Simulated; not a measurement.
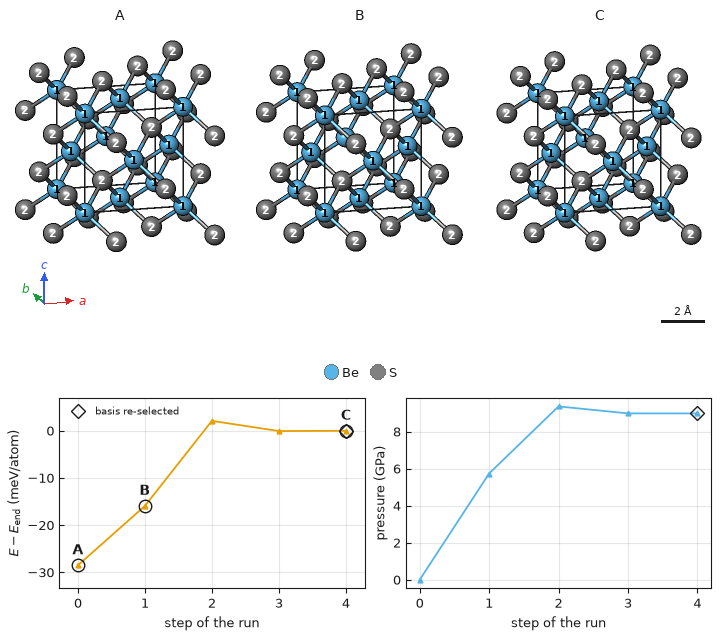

Frames of a relaxation of crystalline BeS (set up in F-43m), marked on the history of the run. Style: ball-and-stick. Shown: the conventional cell (4 times the calculation's cell), slightly off an axis. Lengths and directions refer to the drawn axes.

Case: relaxed at 9 GPa.

Method: DFT PBEsol, scalar-relativistic, plane waves, PAW. Set-up: plane-wave cutoff 420 eV; k-point mesh 8 × 8 × 8; occupations fixed; target pressure 9 GPa; no spin polarisation; cell and atoms relaxed; force threshold 0.001 eV/Å; at most 60 steps.

What happens along the run?

Answer. Over 3 accepted moves (4 points after the start) the energy rises by 28.5 meV per atom. With the target pressure of 9 GPa, the enthalpy E + pV changes by −32.3 meV per atom. All forces vanish by symmetry, so only the cell relaxes. The pressure goes from 0.00 to 8.99 GPa. At 1 point the geometry stayed and the basis and grid were re-selected for the new cell (energy shift of less than 0.05 meV per atom at most each time). No atom moves by more than 0.005 Å relative to the cell. The drawn cell changes as follows: a = b = c 4.838 → 4.711 Å (−2.6 %); the volume changes by −7.6 %. Some distances before and after: Be1–S2 2.095 → 2.040 Å. The space group stays F-43m (No. 216). Cost: 3.1 s on 1 thread of Intel(R) Xeon(R) 6975P-C (Granite Rapids), with other jobs on the host, peak memory 0.31 GiB. Energy changes below include the shifts from bases selected anew. From step 0 to 1: volume −5.2 %, energy +12.6 meV per atom. From step 1 to 4: volume −2.6 %, energy +15.9 meV per atom.

```tsv
step	E − E(0), meV/atom	pressure, GPa	volume, Å³/atom	note
0	0.00	0.00	14.155	
1	12.60	5.74	13.419	
2	30.61	9.36	13.035	
3	28.45	8.99	13.072	
4	28.50	8.99	13.072	same geometry, new basis
```
